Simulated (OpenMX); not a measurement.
**CoO: 7 runs along one coordinate**

System: CoO (R3m, 2 atoms in the cell).
Method: Kohn-Sham DFT of a periodic cell, PBE, OpenMX 2013 PBE set, spin-polarised (OpenMX 3.8.5).

The 7 runs differ only in the geometry, by an even scaling of the cell at fixed fractional positions. The structure derives from a Materials Project entry.

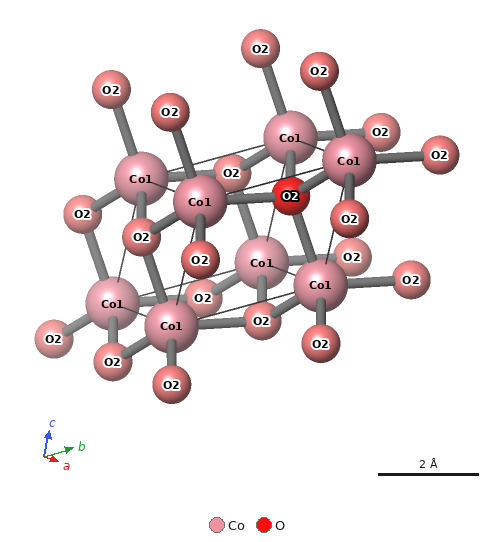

Figure 1. The structure of run 4 (ball-and-stick view of the cell of the calculation, seen slightly off an axis; neighbours outside the cell are drawn fainter; atoms are numbered from 1 in the order of the input).

**Input of run 4**
```
System.CurrrentDirectory             ./
System.Name                          CoO
DATA.PATH                            ./DFT_DATA13
level.of.stdout                      1
level.of.fileout                     0
Species.Number                       2
<Definition.of.Atomic.Species
  Co  Co6.0H-s3p2d1          Co_PBE13H
  O   O6.0-s2p2d1            O_PBE13
Definition.of.Atomic.Species>

Atoms.Number                         2
Atoms.SpeciesAndCoordinates.Unit     FRAC
<Atoms.SpeciesAndCoordinates
    1  Co    0.9989783200    0.9989783200    0.9989783200   9.500  7.500
    2  O     0.7510210300    0.7510210300    0.7510210300   3.000  3.000
Atoms.SpeciesAndCoordinates>

Atoms.UnitVectors.Unit               Ang
<Atoms.UnitVectors
     1.6022198417    0.9250420569    2.5664708903
    -1.6022198417    0.9250420569    2.5664708903
     0.0000000000   -1.8500841138    2.5664708903
Atoms.UnitVectors>

scf.XcType                           GGA-PBE
scf.SpinPolarization                 on
scf.ElectronicTemperature            580.226
scf.energycutoff                     350.0
scf.maxIter                          160
scf.EigenvalueSolver                 band
scf.Kgrid                            11 11 11
scf.Mixing.Type                      rmm-diisk
scf.Init.Mixing.Weight               0.01
scf.Min.Mixing.Weight                0.001
scf.Max.Mixing.Weight                0.2
scf.Mixing.History                   40
scf.Mixing.StartPulay                15
scf.criterion                        1.0e-8
scf.stress.tensor                    on
MD.Type                              nomd
```

Command:
```bash
openmx CoO.dat -nt 1 > CoO.std
```

Run 3 has the same physical settings and fractional positions; its lattice vectors (Å) are:
```
   1.591466    0.918834    2.549246
  -1.591466    0.918834    2.549246
   0.000000   -1.837667    2.549246
```

**Results, with one run withheld**

| run | volume per atom (Å³) | free energy per atom, from the lowest run given (meV) |
| --- | --- | --- |
| 1 | 10.727 | 2.88 |
| 2 | 10.955 | 0.00 |
| 3 | 11.183 | ? |
| 4 | 11.411 | 3.71 |
| 5 | 11.640 | 10.13 |
| 6 | 11.868 | 19.42 |
| 7 | 12.096 | 31.70 |

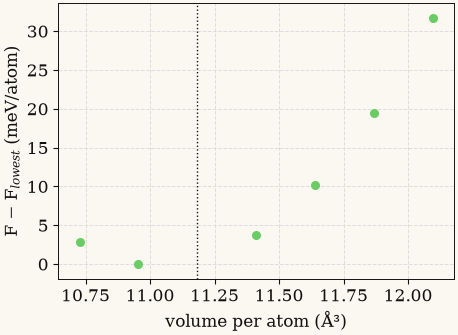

Figure 2. Free energy per atom of the runs given; the dotted line marks run 3.

What should run 3 give?

A cubic polynomial in V^(−2/3) (the Birch–Murnaghan form), fitted to the 6 runs given, misses them by at most 0.05 meV per atom. With x = V^(−2/3) − 0.19705 Å⁻², it reads F = 4.1551 − 1976.2 x + 2.3242e+05 x² − 2.1999e+06 x³ (meV per atom). At run 3 it gives 0.31 meV per atom, and the run itself gives 0.35. The fit has its minimum at 11.048 Å³ per atom, where V d²F/dV² gives 106 GPa. Cell shape and fractional positions are held, so this is the stiffness under even scaling; the relaxed bulk modulus wasn't computed.

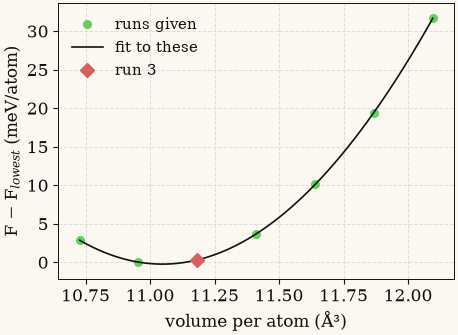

Figure 3. The fit and the withheld run.

**Some lines of the output (run 3)**
```
[...]
  Cell_Volume =    150.936321022419 (Bohr^3)
        Total energy (Hartree) at MD = 1
   kloop=0
   kloop=1
   kloop=665
```

Notes: With a small basis of atomic orbitals these values can differ much from converged plane-wave results.

Timing: 7 timed runs behind this (PBE single point; inputs of 2 atoms) took 1.8 to 2.3 min of wall time each (median 2.1 min), on one thread of Intel Xeon 6975P-C (Granite Rapids). The hosts were shared with other jobs, which can slow a run.
